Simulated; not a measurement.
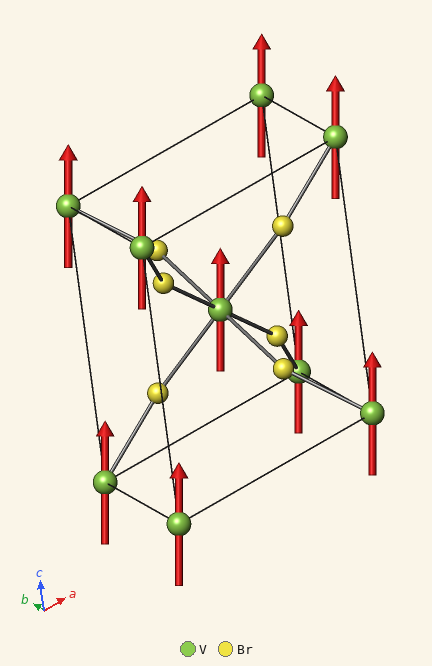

The structure above is drawn in ball-and-stick style and viewed slightly off an axis. The edges of the cell (the run's own, in a reduced setting) are marked. Arrows are the site magnetic moments above 0.25 μB (those induced on non-metal atoms are left out); longer means larger, and red and blue are up and down (without spin-orbit coupling the axis itself is arbitrary).

This is the state reached for VBr3. Method used: unnamed code, DFT PBE, scalar-relativistic, plane waves, PAW. It ran with wavefunction cutoff 420 eV, k-points about 0.19 Å⁻¹ apart, Gaussian smearing of 0.1 eV, collinear spins.

**Characterise the magnetic order.**

Ferromagnetic (within this cell). Site moments: 2 V +1.8 μB. The net spin moment of the whole cell is 4.0 μB, including what lies between the atoms and on sites without an arrow.

Provenance: a structure as deposited in the Crystallography Open Database, with elements exchanged, so it need not be a known form of the compound. The cell was then strained or its atoms displaced on purpose. It was run through an electronic-structure code as a DFT input.

Timing: the PBE single point behind this (8 atoms in its input) took 40 s (wall time) on one thread (processor not recorded). Command: `dft run input.yaml --threads 1 --pin off --max-ram 2560MiB --backend cpu --events-out ev --progress --plain --runs-dir out`. The program was a development build.
